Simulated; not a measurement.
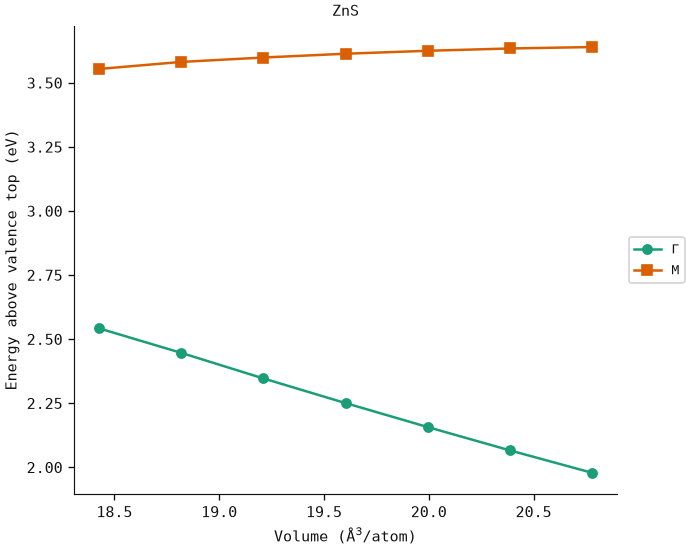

Lowest conduction level at each named k point, counted from the valence-band top at Γ.

System: wurtzite ZnS, space group P6_3mc (No. 186), 4 atoms in the cell. The cell is scaled at fixed shape and fractional positions. At 19.60 Å³/atom, a = 3.811 Å, c = 6.234 Å (hexagonal axes). Level of theory: PBE, built-in PAW earlier set, no spin polarisation, no spin-orbit coupling, 8×8×5 k mesh, 800 eV cutoff, Fermi-Dirac smearing of 0.05 eV.

> How does each level move from 18.43 Å³/atom to 20.78 Å³/atom?

Γ falls by 0.56 eV and M rises by 0.09 eV.

> What are the deformation potentials dE/d ln V?

Straight lines against ln V have slopes of −4.7 eV at Γ and +0.7 eV at M.

> Which of these conduction levels is lowest, and does that change?

The lowest is the one at Γ, over the whole range, so among these points the gap stays direct.

The values:
```
       volume  Γ (eV)  M (eV)  pressure (GPa)
18.43 Å³/atom    2.54    3.55             7.9
18.82 Å³/atom    2.45    3.58             5.9
19.21 Å³/atom    2.35    3.60             4.0
19.60 Å³/atom    2.25    3.61             2.3
19.99 Å³/atom    2.16    3.62             0.8
20.39 Å³/atom    2.07    3.63            −0.5
20.78 Å³/atom    1.98    3.64            −1.7
```

The valence top at Γ is twofold at 18.43 Å³/atom and single at 20.78 Å³/atom, so the reference level changes its character along the series. LDA, GGA and most meta-GGA functionals understate gaps. The usual form of ZnS is zincblende, though both occur.

Run times: 7 timed runs behind this (PBE single point; inputs of 4 atoms) took 8.1 to 12 s of wall time each (median 9.7 s), on 2 threads of AMD EPYC 7R43 (Zen 3). Launch command: `dft run input.yaml --threads 2 --pin off --max-ram 5120MiB --backend cpu --events-out ev --progress --plain --runs-dir out`. The hosts were shared, and the program was a development build.
